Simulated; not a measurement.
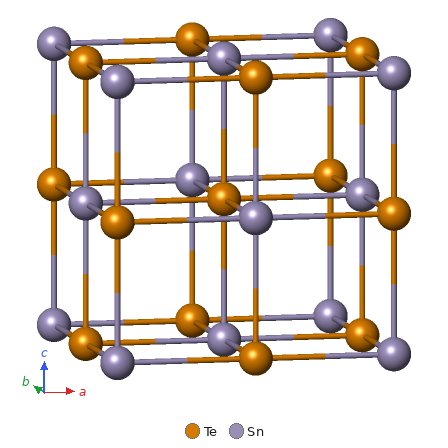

System: SnTe, space group Fm-3m (No. 225). The picture shows the conventional cell.

Structure:
```cif
data_structure
_symmetry_space_group_name_H-M 'P 1'
_symmetry_Int_Tables_number 1
_cell_length_a 4.4560
_cell_length_b 4.4560
_cell_length_c 4.4560
_cell_angle_alpha 60.000
_cell_angle_beta 60.000
_cell_angle_gamma 60.000
_cell_volume 62.56
loop_
_atom_site_label
_atom_site_type_symbol
_atom_site_fract_x
_atom_site_fract_y
_atom_site_fract_z
_atom_site_occupancy
Te1 Te 0.50000 0.50000 0.50000 1
Sn1 Sn 0.00000 0.00000 0.00000 1
```

How it was computed, with an electronic-structure code: plane-wave DFT, no spin polarisation; energies at scaled volumes of the given cell, shape and fractions fixed, counted from the fit's minimum, third-order Birch-Murnaghan fit. Level: PBE.

k mesh 7×7×7; occupations Fermi–Dirac; smearing width 0.05 eV; potentials built-in PAW; wave cutoff 420 eV; density cutoff 1680 eV.

What does the calculation give for the energy and pressure against volume? The volume takes the values 29.40, 30.03, 30.66, 31.28, 31.91, 32.53, 33.16 Å³/atom.

A third-order Birch–Murnaghan fit gives V0 = 32.87 Å³/atom, B0 = 40.2 GPa and B′ = 4.4. The energy falls from 56.17 meV/atom at volume 29.40 Å³/atom to 0.30 meV/atom at 33.16 Å³/atom. The pressure falls from 5.74 GPa at volume 29.40 Å³/atom to −0.34 GPa at 33.16 Å³/atom, and changes sign near 32.88 Å³/atom.

| volume (Å³/atom) | energy (meV/atom) | pressure (GPa) |
| --- | --- | --- |
| 29.40 | 56.17 | 5.74 |
| 30.03 | 36.34 | 4.44 |
| 30.66 | 21.30 | 3.28 |
| 31.28 | 10.59 | 2.23 |
| 31.91 | 3.77 | 1.28 |
| 32.53 | 0.45 | 0.43 |
| 33.16 | 0.30 | −0.34 |

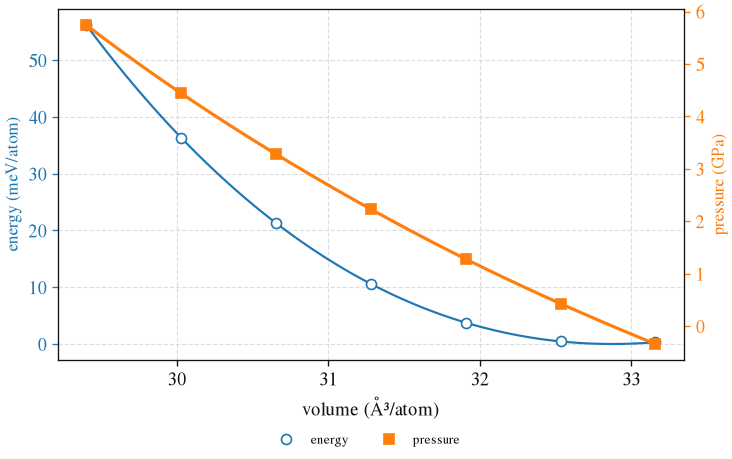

The PBE equation of state behind this (2 atoms in its input) took 9.8 s on 2 threads of Arm Neoverse V1. The host was shared with other jobs. The program was a development build.
